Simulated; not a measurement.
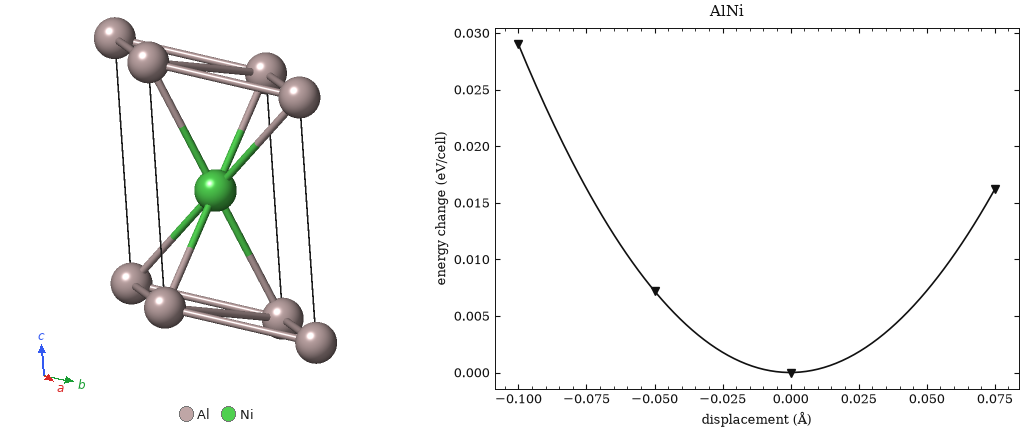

Plotted: energy change against displacement for AlNi, space group R-3m (No. 166). The cell is drawn beside the plot.

The given structure:
```xyz
2
Lattice="2.3640 -1.3654 -0.0544 2.3640 1.3654 -0.0544 -1.4855 0.0000 3.9390" Properties=species:S:1:pos:R:3 pbc="T T T"
Al    0.0000    0.0000    0.0000
Ni    1.6212    0.0000    1.9151
```

Calculation: all atoms of one element of a crystal moved along a line, all else fixed, by plane-wave density functional theory with PAW datasets, free energies less that of the undisturbed cell, pressure positive in compression; scalar-relativistic. Level: PBE, no spin polarisation.

- wave cutoff: 420 eV
- k mesh: 24×24×26
- occupations: Gaussian
- smearing width: 0.15 eV
- k shift: (0, 0, 0) (mesh steps)
- start: relaxed
- moved element: Ni
- direction: (−0.6461, 0, −0.7632) (Cartesian unit vector)

From this curve and the settings, what does the calculation give for the force along the direction (sum over moved atoms) and pressure at the same points?

The force along the direction (sum over moved atoms) falls from 0.59 eV/Å at displacement −0.100 Å to −0.44 eV/Å at 0.075 Å, and changes sign near 0.000 Å. The pressure goes from 0.637 GPa at displacement −0.100 Å to 0.368 GPa at 0.075 Å, not monotonically, with a low of 0.022 GPa at 0.000 Å.

| displacement (Å) | force along the direction (sum over moved atoms) (eV/Å) | pressure (GPa) |
| --- | --- | --- |
| −0.100 | 0.59 | 0.637 |
| −0.050 | 0.29 | 0.175 |
| 0.000 | 0.00 | 0.022 |
| 0.075 | −0.44 | 0.368 |

Keep in mind: no spin polarisation, a magnetic state may lie lower.

Timing: 4 of the runs behind this (PBE single point; inputs of 2 atoms) needed 97 s to 3.2 min of wall time each, on one thread of Intel Xeon Platinum 8259CL (Skylake/Cascade Lake). Launch command: `dft run input.yaml --threads 1 --pin off --max-ram 2560MiB --backend cpu --events-out ev --progress --plain --runs-dir out`. The hosts were shared, and the program was a development build.
